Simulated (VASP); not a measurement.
## Energy of Co along an even scaling of the cell

System: Co (4 atoms in the cell).
Method: Kohn-Sham DFT of a periodic cell, PBEsol, VASP PAW PBE potentials, recommended, spin-polarised (VASP 6.6.1).

The 7 runs differ only in the geometry, by an even scaling of the cell at fixed fractional positions. The structure derives from a Materials Project entry.

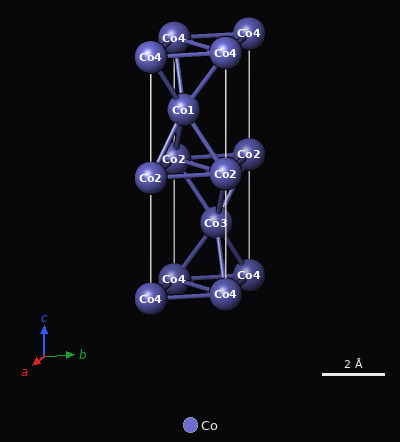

Figure 1. The structure of run 4 (ball-and-stick view of the cell of the calculation, seen slightly off an axis; atoms are numbered from 1 in the order of the input). An atom can appear more than once, as a periodic image.

**INCAR of run 4**
```
  ALGO = Normal
  EDIFF = 1E-7
  ENCUT = 520
  GGA = PS
  ISIF = 2
  ISMEAR = -1
  ISPIN = 2
  LASPH = T
  LCHARG = F
  LMAXMIX = 4
  LORBIT = 11
  LREAL = F
  LWAVE = F
  MAGMOM = 2 2 2 2
  NBANDS = 30
  NELM = 100
  PREC = Accurate
  SIGMA = 0.05
```

**KPOINTS of run 4**
```
k-points
0
Gamma
  12 12 4
```

**POSCAR of run 4**
```
Co
1.0
    2.4705617809      0.0000000000      0.0000000000
   -1.2352808905      2.1395692639      0.0000000000
    0.0000000000      0.0000000000      8.0882338000
Co
4
Direct
    0.6666666667      0.3333333333      0.7500000000
    0.0000000000      0.0000000000      0.5000000000
    0.3333333333      0.6666666667      0.2500000000
    0.0000000000      0.0000000000      0.0000000000
```

Command:
```bash
cat potpaw_PBE.64/Co/POTCAR > POTCAR
mpirun -np 1 vasp_std > vasp.out
```

Run 6 differs from it as follows:
```diff
-    2.4705617809      0.0000000000      0.0000000000
-   -1.2352808905      2.1395692639      0.0000000000
-    0.0000000000      0.0000000000      8.0882338000
+    2.5030729010      0.0000000000      0.0000000000
+   -1.2515364506      2.1677247198      0.0000000000
+    0.0000000000      0.0000000000      8.1946701348
```

**Results, with one run withheld**

```tsv
run	volume per atom (Å³)	free energy per atom, from the lowest run given (meV)	pressure (GPa)
1	10.047	6.67	7.72
2	10.261	0.00	2.38
3	10.475	0.00	−2.30
4	10.688	5.93	−6.54
5	10.902	17.28	−10.39
6	11.116	?	?
7	11.330	54.13	−16.96
```

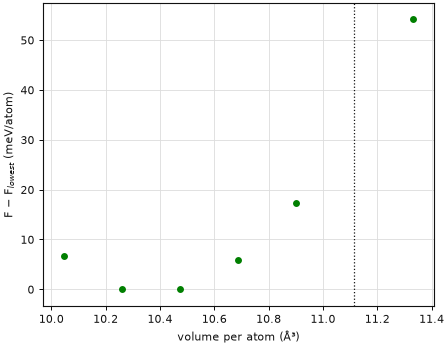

Figure 2. Free energy per atom of the runs given; the dotted line marks run 6.

Fit the runs given and predict run 6.

A cubic polynomial in V^(−2/3) (the Birch–Murnaghan form), fitted to the 6 runs given, misses them by at most 0.01 meV per atom. With x = V^(−2/3) − 0.20719 Å⁻², it reads F = 2.9011 − 2356 x + 3.7604e+05 x² + 36516 x³ (meV per atom). At run 6 it gives 33.51 meV per atom, and the run itself gives 33.52. The slope of the fit gives a pressure −dF/dV of −13.85 GPa there, and the run prints −13.87 GPa. The fit has its minimum at 10.368 Å³ per atom, where V d²F/dV² gives 229 GPa. Cell shape and fractional positions are held, so this is the stiffness under even scaling; the relaxed bulk modulus wasn't computed.

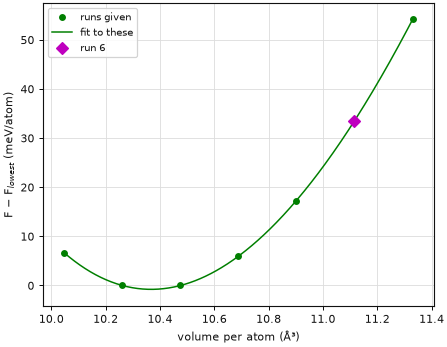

Figure 3. The fit and the withheld run.

**OSZICAR and lines of OUTCAR (run 6)**
```
N       E                     dE             d eps       ncg     rms          rms(c)
DAV:   1     0.236106422405E+03    0.23611E+03   -0.15538E+04  6936   0.161E+03
DAV:   2    -0.209105300320E+02   -0.25702E+03   -0.23958E+03  6846   0.309E+02
DAV:   3    -0.355443850840E+02   -0.14634E+02   -0.13747E+02  7662   0.100E+02
DAV:   4    -0.358087951793E+02   -0.26441E+00   -0.26398E+00  8542   0.131E+01
DAV:   5    -0.358191489573E+02   -0.10354E-01   -0.10353E-01  9422   0.201E+00    0.220E+01
DAV:   6    -0.317720885256E+02    0.40471E+01   -0.31571E+01  7616   0.820E+01    0.109E+01
DAV:   7    -0.312971423501E+02    0.47495E+00   -0.60381E+00  7872   0.429E+01    0.127E+01
DAV:   8    -0.316182091554E+02   -0.32107E+00   -0.65609E+00  8010   0.510E+01    0.143E+01
DAV:   9    -0.307997454764E+02    0.81846E+00   -0.17255E+00  8296   0.272E+01    0.244E+00
DAV:  10    -0.307823706583E+02    0.17375E-01   -0.15502E-01  8282   0.440E+00    0.884E-01
DAV:  11    -0.307781119931E+02    0.42587E-02   -0.13645E-02  8560   0.100E+00    0.405E-01
DAV:  12    -0.307776802599E+02    0.43173E-03   -0.12316E-03 10278   0.371E-01    0.184E-01
DAV:  13    -0.307778368220E+02   -0.15656E-03   -0.33575E-04  8352   0.309E-01    0.742E-02
DAV:  14    -0.307778331656E+02    0.36563E-05   -0.13226E-04 12122   0.189E-01    0.570E-02
DAV:  15    -0.307778365376E+02   -0.33719E-05   -0.19898E-05  7996   0.653E-02    0.438E-02
DAV:  16    -0.307778303565E+02    0.61811E-05   -0.24049E-05  9262   0.100E-01    0.101E-02
DAV:  17    -0.307778309450E+02   -0.58853E-06   -0.19481E-06  8212   0.201E-02    0.567E-03
DAV:  18    -0.307778310360E+02   -0.91030E-07   -0.23822E-07  4314   0.754E-03
   1 F= -.30777831E+02 E0= -.30760795E+02  d E =-.340729E-01  mag=     6.6898
[... from OUTCAR:]
  free energy    TOTEN  =       -30.77783104 eV
  energy without entropy =      -30.74375809  energy(sigma->0) =      -30.76079456
 E-fermi :   9.7936     XC(G=0): -13.4364     alpha+bet :-17.3033
  free  energy   TOTEN  =       -30.7778310360 eV
  energy  without entropy=      -30.7437580863  energy(sigma->0) =      -30.76079456
```

Wall-clock times with 4 atoms in the input: PBEsol equation of state (6 runs), 2.3 to 2.6 min each; PBEsol single point, 2.5 min. They ran on one MPI rank of AMD EPYC 7R43 (Zen 3). This isn't a like-for-like benchmark. The hosts were shared, so the times are rough.
